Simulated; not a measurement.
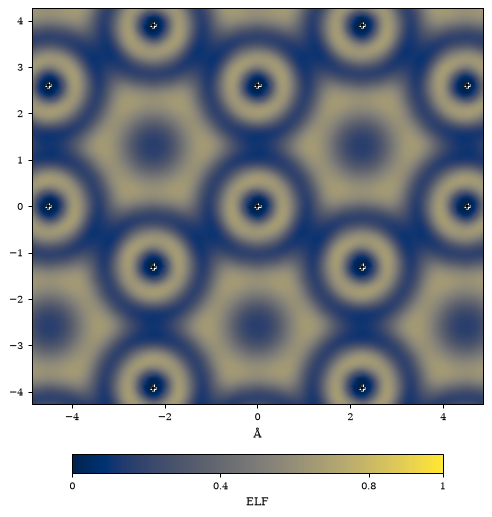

The ELF on a plane through atoms (crosses mark nuclei in the plane).

Level of theory: DFT PBEsol, scalar-relativistic, plane waves, PAW.

Candidates:
A. BeAu, a = 4.75 Å, b = 4.75 Å, c = 4.75 Å, α = 90.00°, β = 90.00°, γ = 90.00°. Space group P2₁3; changed on purpose from its base cell (volume × 1.06, shape and atoms relaxed); computed pressure about −8 GPa in this cell.
B. Ti, a = 4.52 Å, b = 4.52 Å, c = 2.80 Å, α = 90.00°, β = 90.00°, γ = 120.00°. Space group P6/mmm; a cell that goes back to a database of computed crystals (as listed there, or changed since), not necessarily the ambient phase; computed without spin polarisation.

### Which system is this?

Candidate B: Ti on the (001) plane of the conventional cell, which holds Ti. Ti–Ti (2.61 Å): the ELF is about 0.10 at the midpoint: no localised pair shows between them.

Wall-clock times: PBEsol single point (3 atoms), 8.6 s on one thread of Arm Neoverse V2; PBEsol relaxation (8 atoms), 41 s on 2 threads of Arm Neoverse V1. The times give a sense of scale, and aren't a controlled comparison. The hosts were shared, so the times are rough. The program was a development build.
